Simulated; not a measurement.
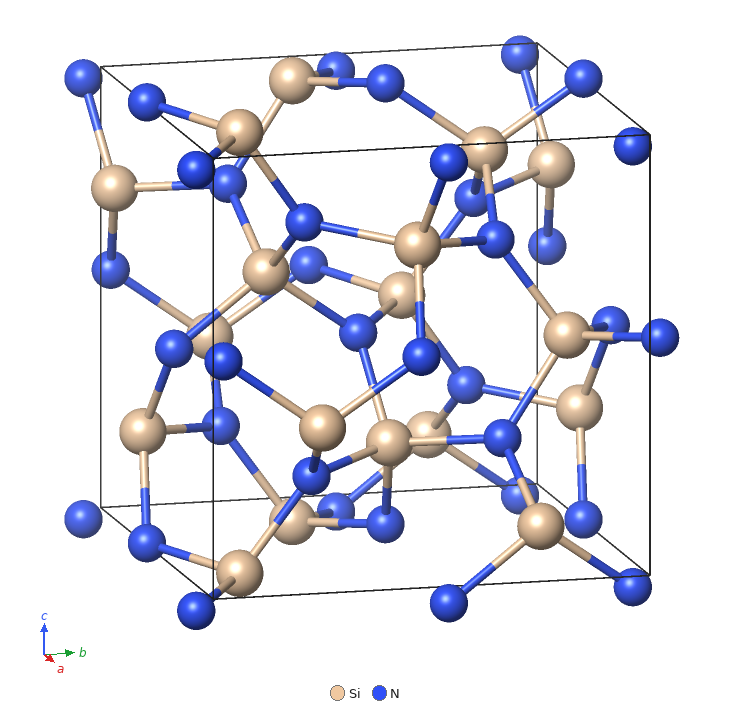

Structure drawing (ball-and-stick), viewed slightly off an axis. The lines enclose the conventional unit cell; boundary atoms appear with their images.

Si₃N₄, space group I-43d (No. 220), a = 6.443 Å, b = 6.443 Å, c = 6.443 Å, α = 90.00°, β = 90.00°, γ = 90.00°. Provenance: a structure listed in the Materials Project. Earlier steps of the study, as a rule a relaxation of our own, may have changed the cell and positions, so they can lie some per cent off the listed ones. It went into a calculation with the program.

This one geometry was computed with an electronic-structure code (DFT, plane waves, PAW) at four levels of theory: PBE0, PBE, r2SCAN and HSE06. It was relaxed beforehand with r2SCAN.

Q: Which level gives the highest pressure at this volume, and what does that say about its equilibrium volume?

A: Highest: PBE (6.0 GPa), which points to the largest equilibrium volume. Lowest, with the smallest volume: PBE0 (-1.2 GPa) and HSE06 (-1.1 GPa). Levels within 0.5 GPa of each other can't be told apart.

Q: How does the band gap change with the level of theory?

A: PBE: a gap of 4.12 eV, indirect; r2SCAN: a gap of 4.74 eV, indirect; HSE06: a gap of 5.52 eV, indirect; PBE0: a gap of 6.28 eV, indirect.

Q: Collect the results in a table.

A:
| level | cutoff (eV) | k-mesh of the run's cell | gap (eV) | pressure (GPa) |
| --- | --- | --- | --- | --- |
| PBE0 | 420 | 4×4×4 | 6.28 | -1.2 |
| PBE | 420 | 6×6×6 | 4.12 | 6.0 |
| r2SCAN | 500 | 6×6×6 | 4.74 | 0.0 |
| HSE06 | 420 | 4×4×4 | 5.52 | -1.1 |

Gaps are taken on the k-mesh, the band path or extra points of each run.

Wall-clock times with 14 atoms in the input: r2SCAN single point, 3.8 s; PBE band structure, 4.3 s; HSE06 single point, 43 s; PBE0 single point, 45 s. They ran on one NVIDIA H100 GPU, with 2 threads of AMD EPYC 7R13 (Zen 3). The times give a sense of scale, and aren't a controlled comparison. The hosts were shared with other jobs. The program was a development build.
